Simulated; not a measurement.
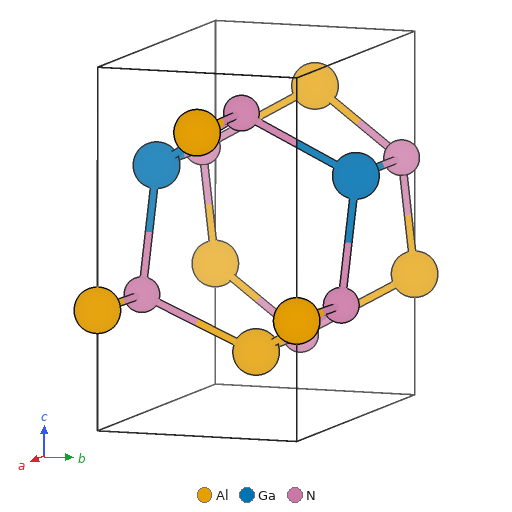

System: Al₃GaN₄, space group Pm (No. 6). The picture shows the cell.

Starting cell:
```
CELL_PARAMETERS angstrom
5.04341 0.00000 0.00011
0.00000 3.13007 0.00000
-0.00324 0.00000 5.41799
ATOMIC_POSITIONS crystal
Al 0.50023 0.50000 0.16733
Al 0.00092 0.50000 0.83481
Al 0.00109 0.00000 0.33169
Ga 0.49942 0.00000 0.66620
N 0.11117 0.00000 0.66633
N 0.12245 0.50000 0.16716
N 0.62512 0.50000 0.84019
N 0.62319 0.00000 0.32629
```

Computed with an electronic-structure code: all atoms of one element of a crystal moved along a line, all else fixed, by plane-wave density functional theory with PAW datasets, free energies less that of the undisturbed cell; scalar-relativistic. Level: PBEsol, no spin polarisation.

| setting | value |
| --- | --- |
| wave cutoff | 420 eV |
| k mesh | 6×8×4 |
| occupations | Gaussian |
| smearing width | 0.05 eV |
| k shift | (0, 0, 0) (mesh steps) |
| start | relaxed |
| moved element | Ga |
| direction | (0.7071, −0.7071, 0) (Cartesian unit vector) |

What does the calculation give for the energy change and force along the direction (sum over moved atoms) against displacement? The displacement takes the values −0.3000, −0.2250, −0.1500, −0.0750, 0.0000, 0.0750, 0.1500, 0.2250, 0.2625, 0.3000 Å.

The energy rises on both sides of the starting structure, which is therefore the lowest of these points. The energy change is 0.6944 eV/cell at displacement −0.3000 Å and 0.7696 eV/cell at 0.3000 Å; the lowest computed point is at displacement 0.0000 Å (0.0000 eV/cell), and no other minimum shows. The force along the direction (sum over moved atoms) falls from 4.60 eV/Å at displacement −0.3000 Å to −5.39 eV/Å at 0.3000 Å, and changes sign near 0.000 Å. The harmonic force constant k (E = k x²/2 near the start) is 15.9 eV/Å².

```json
{"displacement (Å)": "-0.3000", "energy change (eV/cell)": "0.6944", "force along the direction (sum over moved atoms) (eV/Å)": "4.60"}
{"displacement (Å)": "-0.2250", "energy change (eV/cell)": "0.3919", "force along the direction (sum over moved atoms) (eV/Å)": "3.46"}
{"displacement (Å)": "-0.1500", "energy change (eV/cell)": "0.1751", "force along the direction (sum over moved atoms) (eV/Å)": "2.32"}
{"displacement (Å)": "-0.0750", "energy change (eV/cell)": "0.0441", "force along the direction (sum over moved atoms) (eV/Å)": "1.17"}
{"displacement (Å)": "0.0000", "energy change (eV/cell)": "0.0000", "force along the direction (sum over moved atoms) (eV/Å)": "0.00"}
{"displacement (Å)": "0.0750", "energy change (eV/cell)": "0.0453", "force along the direction (sum over moved atoms) (eV/Å)": "-1.22"}
{"displacement (Å)": "0.1500", "energy change (eV/cell)": "0.1842", "force along the direction (sum over moved atoms) (eV/Å)": "-2.50"}
{"displacement (Å)": "0.2250", "energy change (eV/cell)": "0.4228", "force along the direction (sum over moved atoms) (eV/Å)": "-3.88"}
{"displacement (Å)": "0.2625", "energy change (eV/cell)": "0.5820", "force along the direction (sum over moved atoms) (eV/Å)": "-4.62"}
{"displacement (Å)": "0.3000", "energy change (eV/cell)": "0.7696", "force along the direction (sum over moved atoms) (eV/Å)": "-5.39"}
```

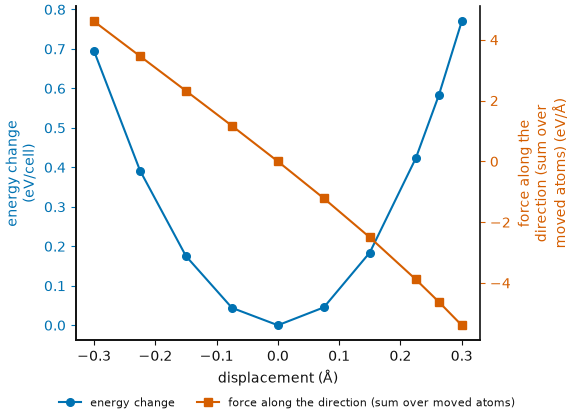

Time and hardware: 10 of the runs behind this (PBEsol single point; inputs of 8 atoms) took 3.2 to 14 s of wall time each (median 11 s), on 2 threads of AMD EPYC 7R43 (Zen 3) or AMD EPYC 9R45 (Zen 5). Launch command: `dft run input.yaml --threads 2 --pin off --max-ram 5120MiB --backend cpu --events-out ev --progress --plain --runs-dir out`. The hosts were shared, so the times are rough. The program was a development build.
